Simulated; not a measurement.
```
CELL_PARAMETERS angstrom
3.28997 0.00000 0.00000
-1.64498 2.84919 0.00000
0.00000 0.00000 16.11785
ATOMIC_POSITIONS crystal
Zr 0.00000 0.00000 0.74907
Zr 0.66667 0.33333 0.08240
Zr 0.33333 0.66667 0.41573
Zr 0.66667 0.33333 0.58427
Zr 0.33333 0.66667 0.91760
Zr 0.00000 0.00000 0.25093
C 0.66667 0.33333 0.33333
C 0.33333 0.66667 0.66667
C 0.00000 0.00000 0.00000
N 0.66667 0.33333 0.83333
N 0.00000 0.00000 0.50000
N 0.33333 0.66667 0.16667
```

Space group R-3m. The cell comes from a database of computed structures, not from a measurement.

Computed with DFT PBE, scalar-relativistic, plane waves, PAW.

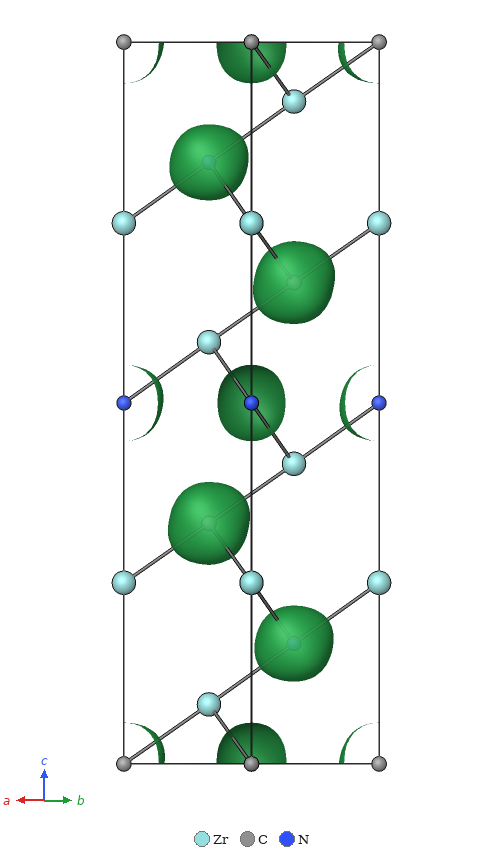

Zr2CN. Density of the crystal less the sum of free-atom densities: green surfaces at +0.08, none at −0.08 e/Å³, in the conventional cell seen along [110] (the regions close to the nuclei are left out). Cores are masked to 1.0 Å (Zr), 0.6 Å (C) and 0.6 Å (N).

The plotted fields are those of the smooth pseudo-waves, so they aren't physical inside the PAW spheres.

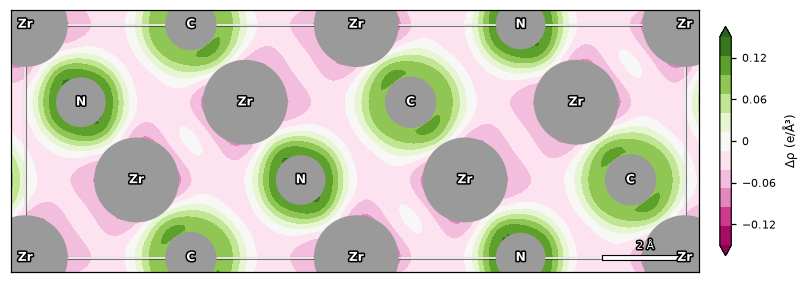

Also shown: a map on the (110) plane of the conventional cell, with grey discs over the atomic cores.

Question: Where does charge go when the atoms form this crystal?

Answer: C–Zr (2.32 Å): Δρ is +0.04 e/Å³ at the midpoint (close to a masked core, so read it with care).
N–Zr (2.34 Å): Δρ is +0.02 e/Å³ at the midpoint (close to a masked core, so read it with care).
Zr–Zr (3.27 Å): Δρ is −0.009 e/Å³ at the midpoint.
Over the whole cell, outside the masked cores, the largest gain lies at the edge of the masked core of N, and the largest loss lies at the edge of the masked core of Zr.
The rearranged charge, half the integral of |Δρ|, is about 0.26 e an atom.
Bader charges: Zr +1.93, C −2.04 and N −1.82 e.

Cost of the run: 82 s on 1 thread of Arm Neoverse N1, with other jobs on the host, peak memory 0.57 GiB.
